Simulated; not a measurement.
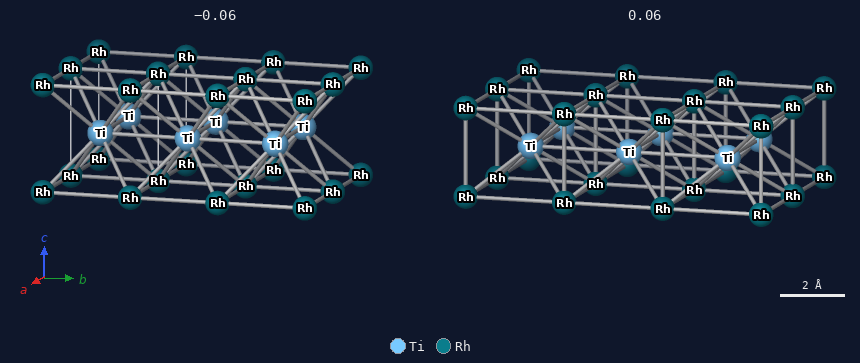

Crystalline TiRh (set up in Pm-3m), under biaxial strain in the a–b plane (c relaxed, atoms fixed by symmetry), with energies (extrapolated to zero smearing) counted from the relaxed crystal, which is the row at zero. The picture shows the first and the last member. The picture is a ball-and-stick view of the cell of the calculation, repeated 2 × 3 × 1 with one cell outlined, seen slightly off an axis.

Computed with an electronic-structure code: DFT PBEsol, scalar-relativistic, plane waves, PAW. Set-up: plane-wave cutoff 420 eV; k-point mesh 14 × 14 × 14; occupations gaussian; smearing width 0.1 eV; no spin polarisation; force threshold 0.008 eV/Å.

```csv
strain,energy (meV/atom),a (Å),c (Å)
−0.06,−18.33,2.887,3.437
−0.04,−19.69,2.948,3.340
−0.02,−9.56,3.009,3.230
0.0,0.00,3.071,3.071
0.02,−6.05,3.132,2.942
0.04,?,?,?
0.06,26.78,3.255,2.839
```

One row is withheld. What does the calculation give there?

Answer. A parabola through three neighbouring rows (0.0, 0.02, 0.06) gives, with Lagrange weights, (−0.3333)(0.00) + (1.0000)(−6.05) + (0.3333)(26.78) = 2.88 meV/atom. The calculation gives 0.26 meV/atom (a = 3.194 Å, c = 2.886 Å). The estimate is 2.62 meV/atom too high. The miss is large: three rows don't fix the curve here, or the series isn't smooth. Both neighbours of the unstrained cell lie lower, so it is unstable to this strain at this level. From the first member to the last: Rh–Rh 3.437 → 2.839 Å, Ti–Ti 3.437 → 2.839 Å, Rh–Rh 2.887 → 3.255 Å.

The whole series:

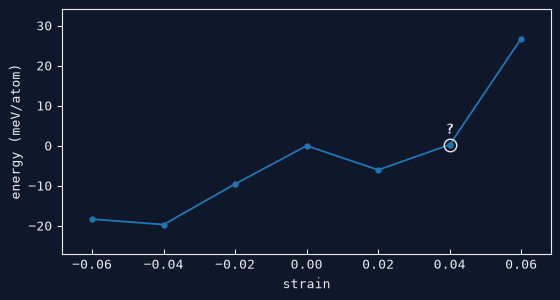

Wall time of the runs with 2 atoms in the input, where recorded: PBEsol single point, 3.5 s; PBEsol cell relaxation (6 runs), 31 to 49 s each. They ran on one thread (processor not recorded). Each time covers all that its run computed. The program was a development build.
